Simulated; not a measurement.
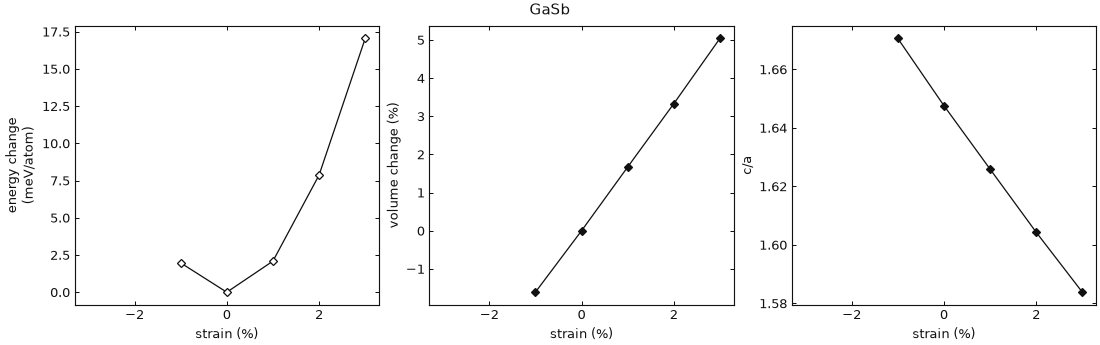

The plot gives the computed energy change, volume change and c/a against strain for GaSb, space group P6_3mc (No. 186).

Cell as given: a = 4.380 Å, b = 4.380 Å, c = 7.216 Å, α = 90.00°, β = 90.00°, γ = 120.00°; 4 atoms.

How it was computed, with an electronic-structure code: energy, stress and cell of a relaxed crystal along a series of strains, atoms and what the cell freedom names relaxed within the symmetry; plane waves with PAW datasets, Γ-centred k mesh; energies extrapolated to zero smearing. Level: PBE, no spin polarisation.

wave cutoff 420 eV; k mesh 12×12×8; occupations Gaussian; smearing width 0.1 eV; strain kind biaxial in the ab plane; cell freedom length and tilt of c free.

The points at strain −3 % and −2 % are left out of the plot. What values does the calculation give there?

```json
{"strain (%)": "-3", "energy change (meV/atom)": "19.44", "volume change (%)": "-4.82", "c/a": "1.7183"}
{"strain (%)": "-2", "energy change (meV/atom)": "8.35", "volume change (%)": "-3.24", "c/a": "1.6938"}
```

Keep in mind: the gap is small or closes, and spin-orbit coupling could change it.

Wall-clock times with 4 atoms in the input: PBE single point, 40 s on one thread of Arm Neoverse V2; PBE cell relaxation (6 runs), 2.6 to 4.2 min each on one thread of Arm Neoverse V1. The times give a sense of scale, and aren't a controlled comparison. The hosts were shared, so the times are rough. The program was a development build.
